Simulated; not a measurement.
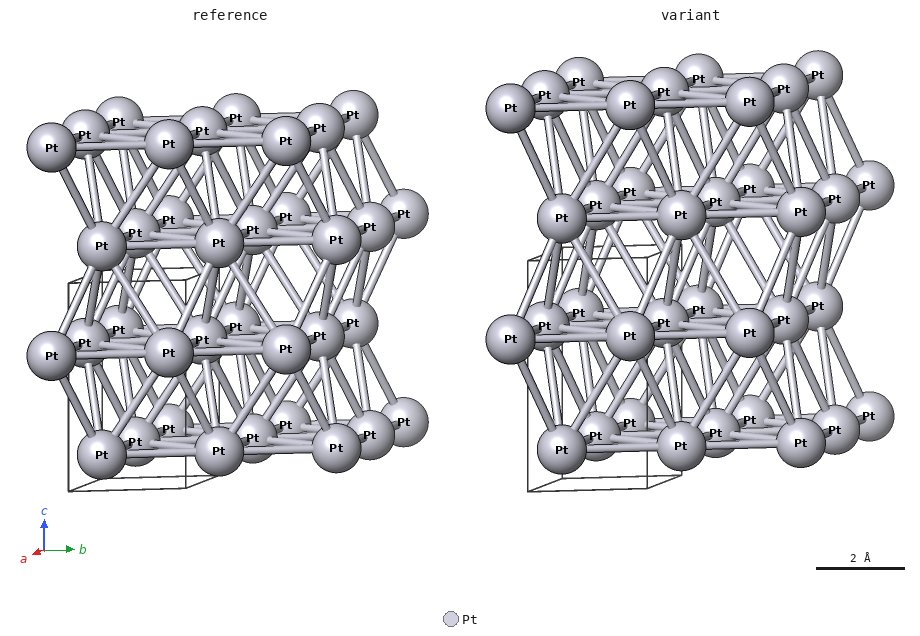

Left: a symmetric starting cell of Pt. Right: the same structure after one change, at the same scale. The picture is a ball-and-stick view of the cell of the calculation, repeated 3 × 3 × 2 with one cell outlined, seen slightly off an axis.

The calculation used DFT r2SCAN, scalar-relativistic, plane waves, PAW. Set-up: plane-wave cutoff 500 eV; k-point mesh 18 × 18 × 10; occupations gaussian; smearing width 0.1 eV; no spin polarisation.

Q: What was changed?

A: The cell is strained by +10.9 % along c and +1.9 % across it (volume +15.1 %), the atoms keeping their fractional coordinates. No relaxation follows. The starting cell wasn't computed here and needn't be at equilibrium, so the pressure needn't be due to the change alone.

Q: How do the computed properties respond?

A: The pressure is −25.4 GPa (not all of it need come from the change, since the unchanged cell can be under pressure at this level too). The principal stresses (compression positive) are −25.9 GPa along c and −25.2 GPa across it. All forces vanish by symmetry. Near-neighbour distances before and after: Pt–Pt 2.878 → 3.114 Å, Pt–Pt 2.761 → 2.813 Å. The space group stays P6_3/mmc (No. 194).

Timing: the r2SCAN single point behind this (2 atoms in its input) needed 6.4 s (wall time) on one thread (processor not recorded). Launch command: `dft run input.yaml --threads 1 --pin off --max-ram 1331MiB --backend cpu --events-out ev --progress --plain --runs-dir out`. The program was a development build.
